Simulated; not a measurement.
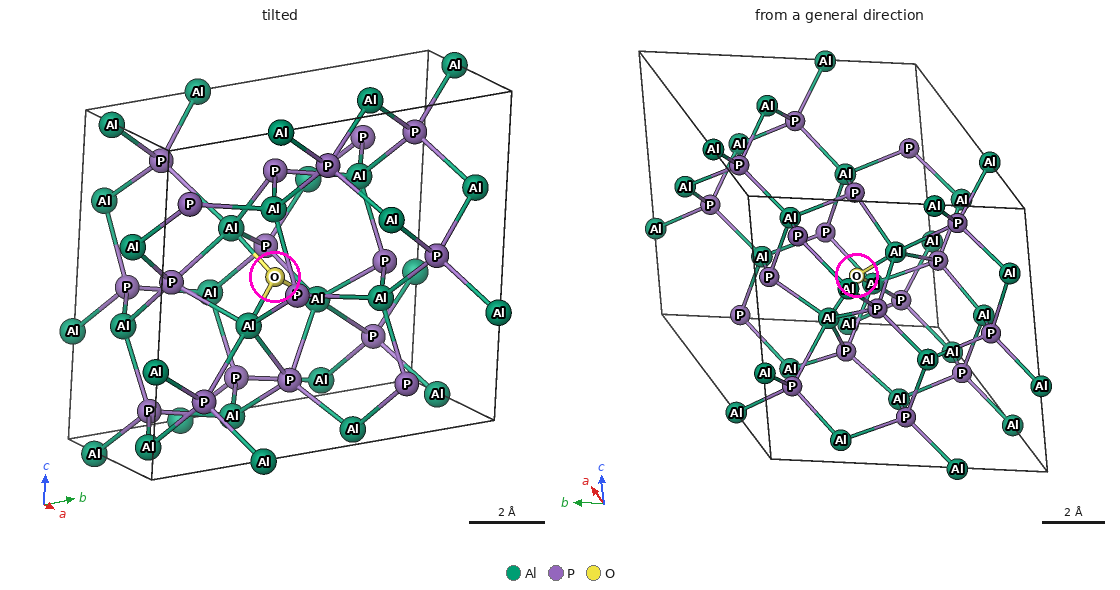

An orthographic ball-and-stick view of the structure, slightly off an axis and from a general direction. The wireframe shows the supercell. The host is AlP, in a cell of 36 sites, and the cell is neutral. A ring marks the defect's site.

**How does this supercell depart from the perfect host?**

An interstitial oxygen atom. It is bonded to three Al at about 1.8 Å.

The atoms were relaxed in the host's cell with DFT PBE, scalar-relativistic, plane waves, PAW.

Cost: the PBE relaxation behind this (37 atoms in its input) took 3.2 min on 4 threads of Arm Neoverse V2, with a peak memory of 1.8 GiB. The machine was shared, and the program was a development build.
